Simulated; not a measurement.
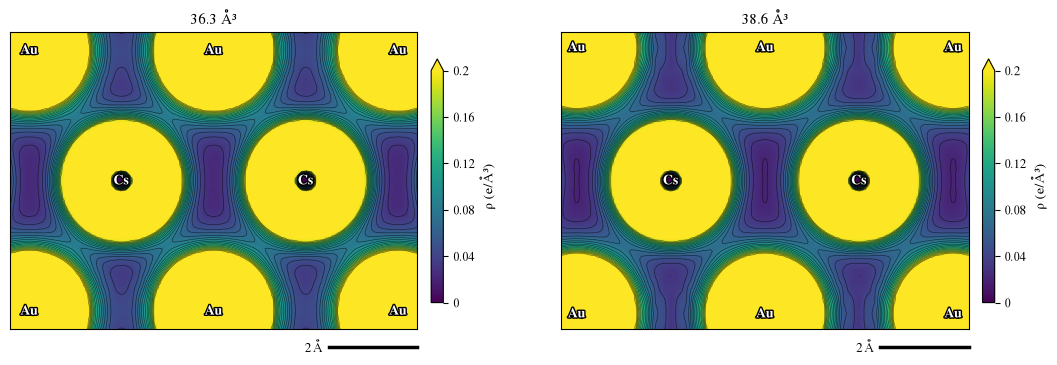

CsAu. The valence pseudo-density of cells scaled evenly to different volumes (given per atom above each panel), on the (011̄) plane of each (indices in the axes of the cell below), at one length scale and on one colour scale.

Theory: Kohn-Sham DFT of a periodic cell, HSE06, built-in PAW.

The largest cell:

```cif
data_structure
_symmetry_space_group_name_H-M 'P 1'
_symmetry_Int_Tables_number 1
_cell_length_a 4.2580
_cell_length_b 4.2580
_cell_length_c 4.2580
_cell_angle_alpha 90.000
_cell_angle_beta 90.000
_cell_angle_gamma 90.000
_cell_volume 77.20
loop_
_atom_site_label
_atom_site_type_symbol
_atom_site_fract_x
_atom_site_fract_y
_atom_site_fract_z
_atom_site_occupancy
Au1 Au 0.00000 0.00000 0.00000 1
Cs1 Cs 0.50000 0.50000 0.50000 1
```

| volume (Å³/atom) | Cs–Au contact in the plane (Å) | ρ at its midpoint (e/Å³) | pressure (GPa) | gap on the mesh (eV) | 
| --- | --- | --- | --- | --- |
| 36.28 | 3.612 | 0.082 | 2.2 | 1.07 | 
| 37.06 | 3.638 | ? | ? | ? | 
| 38.60 | 3.688 | 0.072 | 1.1 | 1.16 | 

What values belong in the row with question marks?

Over the known rows ln ρ falls by 1.71 per Å of Cs–Au distance (the line through the two), which gives 0.078 e/Å³ at 3.638 Å; the calculation gives 0.078 e/Å³. For the pressure, a straight line in volume between the neighbouring rows gives 1.8 GPa; the calculation gives 1.8. For the gap on the mesh, a straight line in volume between the neighbouring rows gives 1.10 eV; the calculation gives 1.10.

Run times: 3 timed runs behind this (HSE06 single point; inputs of 2 atoms) took 9.1 to 14 s of wall time each, on one NVIDIA H100 GPU, with 2 threads of AMD EPYC 7R13 (Zen 3). The hosts were shared, so the times are rough. The program was a development build.
